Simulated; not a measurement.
## Bi₂Pd: one change and its effect

System: Bi₂Pd (I4/mmm, 3 atoms in the cell).
Method of run 1: Kohn-Sham DFT of a periodic cell, PBEsol0, built-in PAW, no spin polarisation.

The structure derives from an entry of the Crystallography Open Database. Text and figures count atoms from 1; the logs count them from 0 in places.

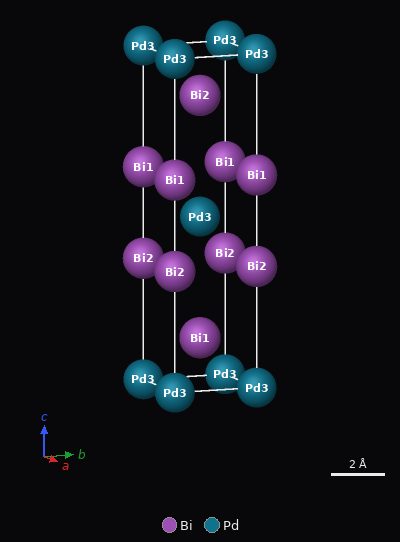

Figure 1. The input geometry (spheres-only view of the cell 2 times as large as that of the calculation, set on its symmetry axes, seen slightly off an axis; atoms are numbered from 1 in the order of the input). An atom can appear more than once, as a periodic image.

**The input, run 1**
```yaml
crystal:
  lattice:
    - [-1.681, 1.681, 6.4915]
    - [1.681, -1.681, 6.4915]
    - [1.681, 1.681, -6.4915]
  atoms:
    - { symbol: Bi, position: [0.637, 0.637, 0.0] }
    - { symbol: Bi, position: [0.363, 0.363, 0.0] }
    - { symbol: Pd, position: [0.0, 0.0, 0.0] }
hamiltonian:
  xc: { exchange: pbesol, correlation: pbesol, exx: { coeff: 0.25 } }
  pseudopotentials: { kind: paw }
kpoints:
  mp_grid: { grid: [6, 6, 6] }
scf:
  occupations: { method: fermi_dirac, width: 0.05 }
output:
  forces: true
  stress: true
  eigenvalues: true
  write_density: true
  write_potential: true
  elf: true
  volumetric_format: npy
```

Launched with:
```bash
dft run input.yaml --threads 2 --pin off --max-ram 5632MiB --backend cpu --events-out ev --progress --plain --runs-dir out
```

Hardware: 2 threads of Intel Xeon (Granite Rapids), 16 GiB of memory available, shared host.

**Output, shortened to warnings, some set-up lines, iterations and results (run 1)**
```
Warning: output.stress: scf.convergence.dr2_threshold = 1e-7 eV (the SCF's general default) is looser than the 3e-10 eV advised for a printed stress (1e-10 eV for each atom of the cell: 3). What an SCF threshold leaves in a stress goes as its square root, and in the free energy as the threshold itself, and one threshold admits the most on a small cell: of the crystals measured, under no hybrid …
Warning: output.stress: scf.exx.energy_threshold = 1e-6 eV is looser than the 3e-8 eV advised for a stress under a hybrid functional (1e-8 eV for each atom of the cell: 3). Every SCF of the exchange loop can meet its threshold on dr2 while the loop round them stops early: no threshold on dr2 bounds what that leaves in the stress. Set scf.exx.energy_threshold to 3e-8 eV or tighter. The threshold …
Basis set: ecut = 420 eV, 1425 PW (Γ), FFT grids on a1−a2, a2, a1+a3, exchange–correlation on 64×96×48 points (8 copies of the dense FFT grid, shifted against one another)
Symmetry: 16 space group operations
k-points: 30 of 216
Initial density: superposition of atomic densities (neutral atoms: chi_scale 0, normalization atom), corrected by the library's trained network
[...]
SCF iter   1: F=—  HF=-31391.375905 eV  |F-HF|=—  |Δ(HF+E_count)|=         —  Δρ=8.83e-3  dr2=9.13e-2  ethr=1.77e-3  ⟨swp⟩=12.9  Hψ=3918  notcnv=0
SCF iter   2: F=—  HF=-31391.366319 eV  |F-HF|=—  |Δ(HF+E_count)|=   9.59e-3  Δρ=3.29e-3  dr2=1.87e-2  ethr=1.90e-4  ⟨swp⟩=3.8  Hψ=1847  notcnv=0  defer=21
SCF iter   3: F=—  HF=-31391.364382 eV  |F-HF|=—  |Δ(HF+E_count)|=   1.94e-3  Δρ=7.99e-4  dr2=2.12e-3  ethr=3.90e-5  ⟨swp⟩=3.8  Hψ=1854  notcnv=0  defer=18
SCF iter   4: F=—  HF=-31391.364099 eV  |F-HF|=—  |Δ(HF+E_count)|=   2.83e-4  Δρ=3.06e-4  dr2=2.56e-4  ethr=4.41e-6  ⟨swp⟩=3.3  Hψ=1755  notcnv=0  defer=9
SCF iter   5: F=—  HF=-31391.364071 eV  |F-HF|=—  |Δ(HF+E_count)|=   2.88e-5  Δρ=1.15e-4  dr2=2.47e-5  ethr=5.30e-8  ⟨swp⟩=3.1  Hψ=3791  notcnv=0  defer=2
[... 24 lines ...]
SCF iter   7: F=—  HF=-31498.922292 eV  |F-HF|=—  |Δ(HF+E_count)|=   8.21e-8  Δρ=2.89e-6  dr2=1.12e-8  ethr=2.30e-12  ⟨swp⟩=4.8  Hψ=2657  notcnv=0  defer=8
SCF iter   8: F=—  HF=-31498.922292 eV  |F-HF|=—  |Δ(HF+E_count)|=   1.57e-8  Δρ=5.54e-6  dr2=4.59e-8  ethr=2.30e-12  ⟨swp⟩=5.1  Hψ=2876  notcnv=0  defer=4  recentre
SCF iter   9: F=—  HF=-31498.922292 eV  |F-HF|=—  |Δ(HF+E_count)|=   1.08e-8  Δρ=8.84e-7  dr2=1.55e-9  ethr=2.30e-12  ⟨swp⟩=4.7  Hψ=2653  notcnv=0  defer=2
SCF iter  10: F=-31498.922292 eV  HF=-31498.922292 eV  |F-HF|=2.04e-10  |Δ(HF+E_count)|=   1.16e-9  Δρ=3.67e-7  dr2=2.54e-10  ethr=1.84e-12  ⟨swp⟩=4.4  Hψ=2120  notcnv=0  …
SCF 4 converged in 10 iterations: F = -31498.922292 eV  dr2 = 2.54e-10
  Residual-converged pass: ⟨swp⟩=3.6  Hψ=2251  notcnv=0  max |occ|·‖R‖ = 2.7e-7 eV (tolerance 2.7e-7 eV)  dr2=2.60e-10  dr2_onsite=6.64e-12  max |Δocc| = 1.9e-13
hybrid outer 3: dexx = +9.142e-6 eV, tail = 7.38e-9 eV, Δε = 1.21e-2 eV (about 1.48e-4 eV left of the loop's levels), ΔF = 8.77e-3 eV/Å (tail 5.86e-4)
hybrid SCF converged: 3 outer / 21 inner (+9 warm-up), last move |dexx| = 9.14e-6 eV, tail = 7.38e-9 eV
Stability not checked: this state was not tested for a lower state beside it, because the functional holds exact exchange (a hybrid, or Hartree-Fock), whose exchange loop this test does not read (fock_operator; see scf.lower_state_search)
Free energy (F): -31498.922292 eV
Frozen-core exchange: fock
Harris-Foulkes:  -31498.922292 eV  (|F-HF|=2.04e-10)
Internal energy: -31498.917061 eV  (E = F + TS)
E sigma→0 (E₀):  -31498.919676 eV
Entropy (-TS):   -0.005231 eV (-1.744 meV/atom)
Fermi energy:    14.340570 eV
--- Per-component energies (eV) ---
  E_band       = -455.521282
  E_kinetic    = 1120.404463
  E_local      = -5480.104750  (includes V_loc(G=0)·N_el)
  E_nonlocal   = 1348.834408
  E_hartree    = 2042.178230
  E_xc         = -362.127280
  E_vxc        = -385.903860  (∫ρ·V_xc dr)
  E_exx        = -160.785611  (= α·E_x^exact, valence–valence)
  E_paw        = -24761.096765  (= ΣΔE_a)
  E_vpaw       = -821.535874  (= ΣTr[D̂ρ^β])
  E_aug_tail   = -0.000732  (compensation charges beyond the density's cutoff)
  E_ewald      = -5246.355248
  E_core_change = 0.136225  (= ΣΔE_core)
  E_smearing   = -0.005231  (= −TS)
  E_closure    = 0.000000  (closes the sum)
  Σ components = -31498.922292   (vs F -31498.922292, Δ=-3.64e-12)
--- Forces (eV/Å), atoms counted from 1 ---
  atom   1  Bi     0.00000000    -0.00000000     0.00084479
  atom   2  Bi     0.00000000    -0.00000000    -0.00084479
  atom   3  Pd    -0.00000000    -0.00000000    -0.00000000
  max |Σ_I F_I| component: 1.73e-18 eV/Å
--- Stress (GPa, compression-positive) ---
       -3.240088       0.000000       0.000000
        0.000000      -3.240088       0.000000
        0.000000      -0.000000      -2.941017
  P = ⅓ Tr σ = -3.1404 GPa (-31.404 kbar)
```

Run 2 used a changed input.

**The two runs side by side**

| quantity | run 1 | run 2 |
| --- | --- | --- |
| outcome | converged | converged |
| free energy per atom (eV) | −10499.6408 | −10589.9612 |
| energy per atom, smearing taken to zero (eV) | −10499.6399 | −10589.9603 |
| gap on the mesh (eV) | 0.00 | 0.00 |
| pressure (GPa) | −3.14 | −0.17 |
| largest force (eV/Å) | 0.001 | 0.165 |
| SCF iterations | 30 | 31 |
| irreducible k-points | 30 | 30 |
| plane waves at Γ | 1425 | 1425 |
| wall time (shared host) | 65 s | 65 s |

What was changed in the input?

The change (lines with − go, lines with + come):
```diff
-  xc: { exchange: pbesol, correlation: pbesol, exx: { coeff: 0.25 } }
+  xc: pbe0
```

The total energies belong to different methods, so their difference says nothing on which is more stable or more accurate. The pressure goes from −3.14 to −0.17 GPa. The largest force goes from 0.001 to 0.165 eV/Å. The SCF takes 31 iterations against 30.

**Output, shortened to warnings, some set-up lines, iterations and results (run 2)**
```
Warning: output.stress: scf.convergence.dr2_threshold = 1e-7 eV (the SCF's general default) is looser than the 3e-10 eV advised for a printed stress (1e-10 eV for each atom of the cell: 3). What an SCF threshold leaves in a stress goes as its square root, and in the free energy as the threshold itself, and one threshold admits the most on a small cell: of the crystals measured, under no hybrid …
Warning: output.stress: scf.exx.energy_threshold = 1e-6 eV is looser than the 3e-8 eV advised for a stress under a hybrid functional (1e-8 eV for each atom of the cell: 3). Every SCF of the exchange loop can meet its threshold on dr2 while the loop round them stops early: no threshold on dr2 bounds what that leaves in the stress. Set scf.exx.energy_threshold to 3e-8 eV or tighter. The threshold …
Basis set: ecut = 420 eV, 1425 PW (Γ), FFT grids on a1−a2, a2, a1+a3, exchange–correlation on 64×96×48 points (8 copies of the dense FFT grid, shifted against one another)
Symmetry: 16 space group operations
k-points: 30 of 216
Initial density: superposition of atomic densities (neutral atoms: chi_scale 0, normalization atom), corrected by the library's trained network
[...]
SCF iter   1: F=—  HF=-31766.565002 eV  |F-HF|=—  |Δ(HF+E_count)|=         —  Δρ=2.91e-3  dr2=1.46e-2  ethr=1.77e-3  ⟨swp⟩=12.7  Hψ=3896  notcnv=0
SCF iter   2: F=—  HF=-31766.565360 eV  |F-HF|=—  |Δ(HF+E_count)|=   3.57e-4  Δρ=1.50e-3  dr2=3.66e-3  ethr=3.03e-5  ⟨swp⟩=4.4  Hψ=2371  notcnv=0  defer=25
SCF iter   3: F=—  HF=-31766.564977 eV  |F-HF|=—  |Δ(HF+E_count)|=   3.82e-4  Δρ=7.99e-4  dr2=1.88e-3  ethr=7.62e-6  ⟨swp⟩=3.0  Hψ=1672  notcnv=0  defer=14
SCF iter   4: F=—  HF=-31766.564660 eV  |F-HF|=—  |Δ(HF+E_count)|=   3.17e-4  Δρ=2.73e-4  dr2=6.44e-5  ethr=1.34e-7  ⟨swp⟩=3.5  Hψ=3588  notcnv=0  defer=2
SCF iter   5: F=—  HF=-31766.564660 eV  |F-HF|=—  |Δ(HF+E_count)|=   3.04e-7  Δρ=8.39e-5  dr2=1.02e-5  ethr=1.34e-7  ⟨swp⟩=2.7  Hψ=1637  notcnv=0  defer=2
[... 25 lines ...]
SCF iter   7: F=—  HF=-31769.883573 eV  |F-HF|=—  |Δ(HF+E_count)|=   6.47e-8  Δρ=2.03e-6  dr2=3.96e-9  ethr=1.62e-12 (applied; sched 1.00e-12)  ⟨swp⟩=4.9  Hψ=2688  notcnv=0
SCF iter   8: F=—  HF=-31769.883573 eV  |F-HF|=—  |Δ(HF+E_count)|=   7.54e-9  Δρ=1.90e-6  dr2=9.38e-9  ethr=1.71e-12 (applied; sched 1.00e-12)  ⟨swp⟩=4.9  Hψ=2860  notcnv=0  …
SCF iter   9: F=—  HF=-31769.883573 eV  |F-HF|=—  |Δ(HF+E_count)|=   1.20e-9  Δρ=1.63e-6  dr2=4.70e-9  ethr=1.71e-12 (applied; sched 1.00e-12)  ⟨swp⟩=4.7  Hψ=2857  notcnv=0
SCF iter  10: F=-31769.883573 eV  HF=-31769.883573 eV  |F-HF|=9.82e-11  |Δ(HF+E_count)|=  4.37e-10  Δρ=3.47e-7  dr2=1.30e-10  ethr=1.37e-12 (applied; sched 1.00e-12)  …
SCF 4 converged in 10 iterations: F = -31769.883573 eV  dr2 = 1.30e-10
  Residual-converged pass: ⟨swp⟩=3.5  Hψ=2057  notcnv=0  max |occ|·‖R‖ = 2.7e-7 eV (tolerance 2.7e-7 eV)  dr2=1.29e-10  dr2_onsite=4.29e-12  max |Δocc| = 8.9e-14
hybrid outer 3: dexx = +5.919e-6 eV, tail = 5.84e-9 eV, Δε = 9.40e-3 eV (about 1.12e-4 eV left of the loop's levels), ΔF = 8.74e-3 eV/Å (tail 5.48e-4)
hybrid SCF converged: 3 outer / 22 inner (+9 warm-up), last move |dexx| = 5.92e-6 eV, tail = 5.84e-9 eV
Stability not checked: this state was not tested for a lower state beside it, because the functional holds exact exchange (a hybrid, or Hartree-Fock), whose exchange loop this test does not read (fock_operator; see scf.lower_state_search)
Free energy (F): -31769.883573 eV
Frozen-core exchange: fock
Harris-Foulkes:  -31769.883573 eV  (|F-HF|=9.82e-11)
Internal energy: -31769.878398 eV  (E = F + TS)
E sigma→0 (E₀):  -31769.880985 eV
Entropy (-TS):   -0.005175 eV (-1.725 meV/atom)
Fermi energy:    14.485263 eV
--- Per-component energies (eV) ---
  E_band       = -450.226229
  E_kinetic    = 1120.258099
  E_local      = -5474.527813  (includes V_loc(G=0)·N_el)
  E_nonlocal   = 1342.124718
  E_hartree    = 2044.412564
  E_xc         = -363.939155
  E_vxc        = -386.327462  (∫ρ·V_xc dr)
  E_exx        = -160.873287  (= α·E_x^exact, valence–valence)
  E_paw        = -25030.796211  (= ΣΔE_a)
  E_vpaw       = -818.831137  (= ΣTr[D̂ρ^β])
  E_aug_tail   = -0.000674  (compensation charges beyond the density's cutoff)
  E_ewald      = -5246.355248
  E_core_change = -0.181390  (= ΣΔE_core)
  E_smearing   = -0.005175  (= −TS)
  E_closure    = 0.000000  (closes the sum)
  Σ components = -31769.883573   (vs F -31769.883573, Δ=0.00e0)
--- Forces (eV/Å), atoms counted from 1 ---
  atom   1  Bi     0.00000000     0.00000000     0.16478854
  atom   2  Bi     0.00000000    -0.00000000    -0.16478854
  atom   3  Pd    -0.00000000     0.00000000     0.00000000
  max |Σ_I F_I| component: 5.55e-17 eV/Å
--- Stress (GPa, compression-positive) ---
       -0.205033       0.000000      -0.000000
        0.000000      -0.205033       0.000000
       -0.000000       0.000000      -0.099359
  P = ⅓ Tr σ = -0.1698 GPa (-1.698 kbar)
```

For both runs: Warnings: the exchange loop's threshold is looser than advised for the stress; the SCF threshold is looser than advised for the printed stress. Spin–orbit coupling is left out, which matters for Bi.
